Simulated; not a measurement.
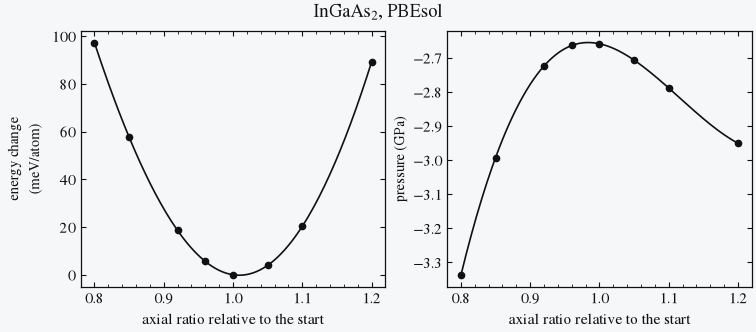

Energy change and pressure against relative axial ratio for InGaAs₂, space group P-4m2 (No. 115).

The energy change is 97.30 meV/atom at relative axial ratio 0.80 and 89.10 meV/atom at 1.20; the lowest computed point is at relative axial ratio 1.00 (0.00 meV/atom). The pressure goes from −3.338 GPa at relative axial ratio 0.80 to −2.951 GPa at 1.20, not monotonically, with a high of −2.659 GPa at 1.00.

Calculation: deformation of a crystal at fixed volume, lengths along the axis scaled against those across it, fractional coordinates fixed, by plane-wave density functional theory with PAW datasets, free energies less that of the undisturbed cell, pressure positive in compression; scalar-relativistic. Level: PBEsol, no spin polarisation.

```tsv
setting	value
wave cutoff	420 eV
k mesh	12×12×10
occupations	Gaussian
smearing width	0.15 eV
k shift	(0, 0, 0) (mesh steps)
start	as given
path	tetragonal
axis direction	(0, 0, 1) (Cartesian unit vector)
```

Structure:
```yaml
crystal:
  lattice:
    - [4.22500, 0.00000, 0.00000]
    - [0.00000, 4.22500, 0.00000]
    - [0.00000, 0.00000, 5.96215]
  atoms:
    - { symbol: In, position: [0.00000, 0.00000, 0.50000] }
    - { symbol: Ga, position: [0.50000, 0.50000, 0.00000] }
    - { symbol: As, position: [0.50000, 0.00000, 0.76848] }
    - { symbol: As, position: [0.00000, 0.50000, 0.23153] }
```

Keep in mind: reference crystal is not relaxed; the atomic fractions, and in a volume scan the shape, are frozen while scaling, which makes layered, chain and framework solids too stiff.

Time and hardware: 8 of the runs behind this (PBEsol single point; inputs of 4 atoms) took 48 to 86 s of wall time each (median 57 s), on one thread of Arm Neoverse V2 or Intel Xeon at 2.7 GHz. Launch command: `dft run input.yaml --threads 1 --pin off --max-ram 2560MiB --backend cpu --events-out ev --progress --plain --runs-dir out`. The hosts were shared with other jobs. The program was a development build.
